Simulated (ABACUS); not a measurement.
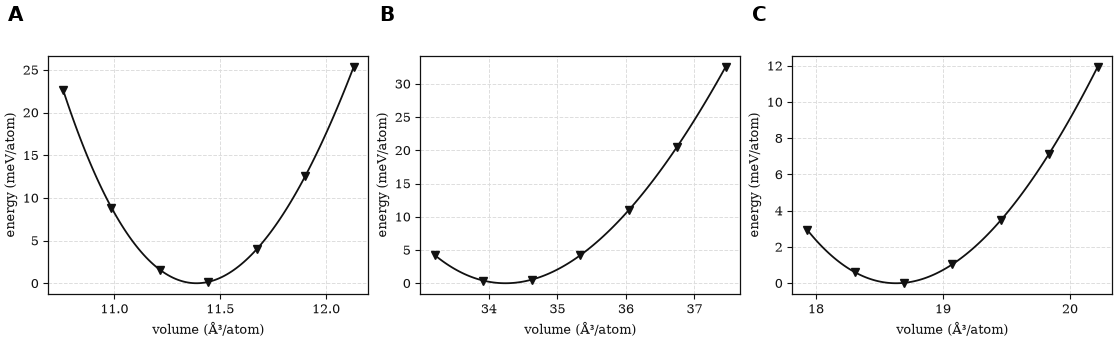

Each panel shows the energy against volume for one of these solids: CdTe, P6_3mc (No. 186); GaN, F-43m (No. 216); KF, Fm-3m (No. 225).

Calculation (ABACUS 3.10.1): DFT in plane waves or numerical atomic orbitals with pseudopotentials, no spin polarisation; energies at scaled volumes of the given cell, shape and fractions fixed, counted from the fit's minimum, third-order Birch-Murnaghan fit. Level: PBEsol.

Q: Which panel belongs to which solid?

A: A is GaN (energy from 0.16 meV/atom to 25.35 meV/atom, V0 11.39 Å³/atom, B0 188 GPa); B is CdTe (energy from 0.39 meV/atom to 32.54 meV/atom, V0 34.24 Å³/atom, B0 41.2 GPa); C is KF (energy from 0.02 meV/atom to 11.93 meV/atom, V0 18.63 Å³/atom, B0 33.3 GPa).

For CdTe, limits of the calculation: the atomic fractions, and in a volume scan the shape, are frozen while scaling, which makes layered, chain and framework solids too stiff.

Time and hardware: 24 timed runs behind this (PBEsol equation of state; inputs of 2 to 4 atoms) needed 3.9 s to 10 min of wall time each (median 13 s), on 4 MPI ranks of various AMD EPYC and Intel Xeon processors. Launch command: `OMP_NUM_THREADS=1 mpirun -np 4 abacus > log`. The hosts were shared with other jobs.
